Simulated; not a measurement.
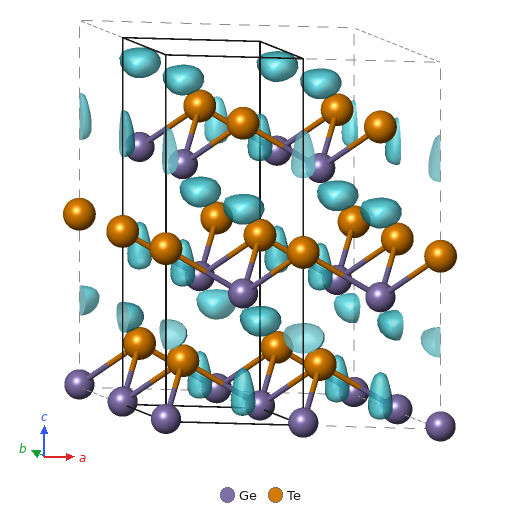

Crystal voids of GeTe (R3m, No. 160): the teal surface encloses the regions where the procrystal electron density, the sum of the densities of spherically averaged neutral Hartree-Fock atoms, is below 0.007 e/bohr³ (2×2×1 cells, view slightly off an axis). No self-consistent density enters. Pale faces close the region where the drawn box cuts it. From Rb on the atoms have core potentials, so only their outer electrons count. The usual level for crystal voids is 0.002 e/bohr³; this crystal has almost no region below it, so a higher level is used, which marks the interstitial space of lowest density.

The cell is taken from the geometry relaxed with the program, DFT, PBE-D3(BJ), plane waves, PAW.

```
Ge Te
1.0
     4.21298    0.00000    0.00000
    -2.10649    3.64855    0.00000
     0.00000    0.00000   11.09514
Ge Te
3 3
Direct
  0.00000 0.00000 0.00739
  0.66667 0.33333 0.34072
  0.33333 0.66667 0.67406
  0.33333 0.66667 0.13828
  0.00000 0.00000 0.47161
  0.66667 0.33333 0.80494
```

Question: What share of the cell is void by this measure?

Answer: The voids take about 2.6 % of the cell (4.5 Å³ of 170.5 Å³) and are bounded by about 24 Å² of surface per cell.

Question: What shape does the empty space take in three dimensions?

Answer: They are isolated pockets that do not connect across cells.

Question: How low does the density fall, and where?

Answer: To about 0.0053 e/bohr³ near 0.00, 0.00, 0.23 (fractional), 2.5 Å from the nearest nucleus.

Question: At what density do the voids first join through the crystal?

Answer: At about 0.0097 e/bohr³, as a three-dimensional network.

The PBE-D3(BJ) relaxation behind this (2 atoms in its input) took 3.1 s (wall time) on 4 threads of AMD EPYC 9R14 (Zen 4), with a peak memory of 0.46 GiB. The command was `dft run input.yaml --threads 4 --pin off --max-ram 7372MiB --backend cpu --events-out ev --progress --plain --runs-dir out`. The host was shared, and the program was a development build.
